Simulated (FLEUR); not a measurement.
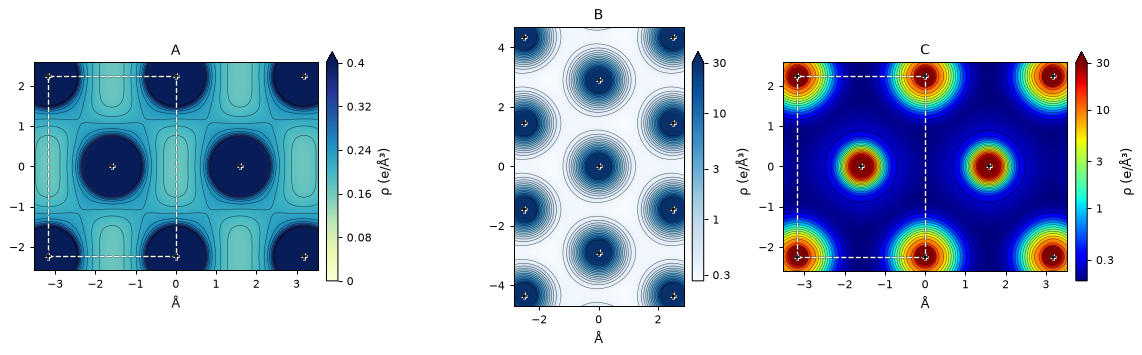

The total electron density of 3 systems, each on a plane through atoms (crosses mark nuclei in the plane).

These are results of FLEUR, Kohn-Sham DFT of a periodic cell, PBEsol, all-electron, not measurements.

System 1: TiAl, the (110) plane of the conventional cell. Space group Pm-3m; a cell that goes back to a database of computed crystals (as listed there, or changed since), not necessarily the ambient phase.

System 2: Al, the (011̄) plane of the conventional cell. Space group I4/mmm; a structure from a database of computed crystals, not necessarily the ambient phase; changed on purpose from its base cell (strain component 1 = -0.01).

```
Al
1.0
     0.00000    0.00000   -3.18244
     0.00000    3.18244    0.00000
     3.15061    0.00000    0.00000
Al
2
Direct
  0.00000 0.00000 0.00000
  0.50000 0.50000 0.50000
```

System 3: Ta, the (001) plane of the conventional cell. Space group C2/m; a structure from a database of computed crystals, not necessarily the ambient phase; changed on purpose from its base cell (strain component 4 = -0.04).

```
Ta
1.0
     0.00000    5.02359   -0.10047
    -2.90037    0.00000    0.00000
     0.00000   -0.10333    5.16627
Ta
4
Direct
  0.33333 0.00000 0.25000
  0.83333 0.50000 0.25000
  0.16667 0.50000 0.75000
  0.66667 0.00000 0.75000
```

Question: Which map belongs to which system?

Answer: Panel A is system 2, Al: the plane holds Al. Al–Al (2.75 Å): the density is about 0.22 e/Å³ at the midpoint. Panel B is system 3, Ta: the plane holds Ta. Ta–Ta (2.90 Å): the density is about 0.3 e/Å³ at the midpoint. Panel C is system 1, TiAl: the plane holds Ti and Al. Ti–Al (2.75 Å): ρ is about 0.2 e/Å³ halfway.

Run times: 3 timed runs behind this (PBEsol single point) took 30 s to 3.1 min of wall time each, on one thread of Arm Neoverse V1 or Arm Neoverse V2. Launch command: `inpgen -f crystal.txt -profile fastHighL; fleur_MPI`. The hosts were shared with other jobs.
